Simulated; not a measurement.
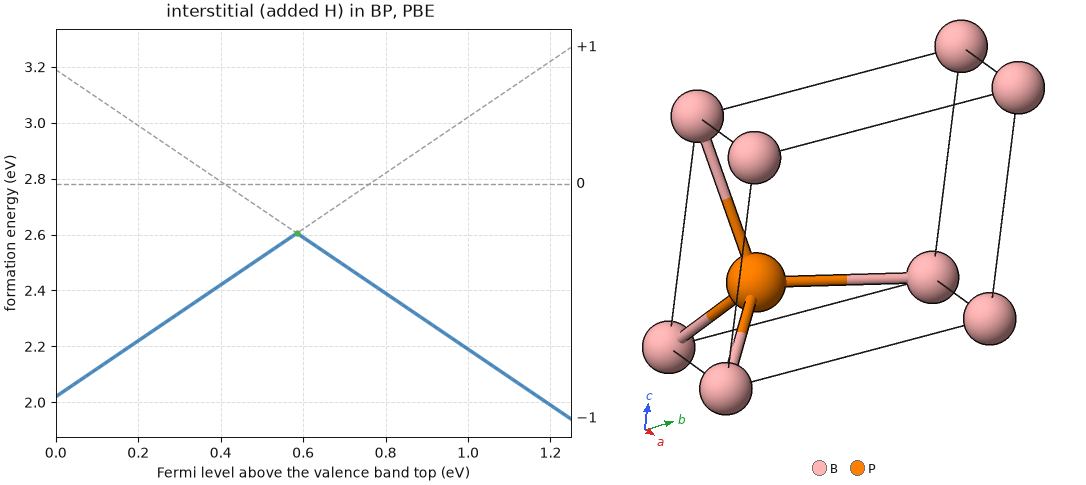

The picture above shows the formation energy of each charge state against the Fermi level for interstitial (added H) in BP. The thick line follows the lowest charge state; the axis spans the host's computed gap. The cell is drawn beside the plot.

The given structure:
```yaml
crystal:
  lattice:
    - [0.00000, 2.27410, 2.27410]
    - [2.27410, 0.00000, 2.27410]
    - [2.27410, 2.27410, 0.00000]
  atoms:
    - { symbol: B, position: [0.00000, 0.00000, 0.00000] }
    - { symbol: P, position: [0.25000, 0.25000, 0.25000] }
```

Calculation: charge states of a point defect in a periodic supercell, each relaxed, energies over the elements' standard states with the Fermi level at the host's valence band top, point-charge and potential alignment terms added, no band filling term, levels over that top; plane waves with PAW datasets; energies extrapolated to zero smearing. Level: PBE, allowed.

host atoms in supercell 32; wave cutoff 420 eV; k mesh 2×2×2; occupations Gaussian; smearing width 0.01 eV; k shift (0.5, 0.5, 0.5) (mesh steps); start displacement 0.06 Å; defect kind interstitial; removed element none; added element H; defect place (0.5, 0.5, 0.5) (fraction of the host cell vector); host gap 1.249 eV; static dielectric xx yy zz (9.26, 9.26, 9.26).

**Where do the charge transition levels lie?**

The stable charge changes at 0.59 eV (+1/−1) above the valence band top.

**Which charge is stable in p-type, intrinsic and n-type conditions?**

Of the charges run, the lowest is +1 at the valence band top, −1 at mid-gap and −1 at the conduction band bottom, 1.25 eV higher.

Note: a crossing between the sampled k points may be missed; charged cell in a neutralising background; coarse k mesh; potential alignment in doubt; random start near the defect, other minima possible; small supercell.

Wall times: PBE single point (32 atoms), 1.7 s on 4 threads of Arm Neoverse V2; PBE relaxation (3 runs, 33 atoms), 28 to 89 s each on 4 threads of Arm Neoverse V1. Launch command of the longest: `dft run input.yaml --threads 4 --pin off --max-ram 10240MiB --backend cpu --events-out ev --progress --plain --runs-dir out`. Each time covers all that its run computed. The machines were shared, so the times are rough. The program was a development build.
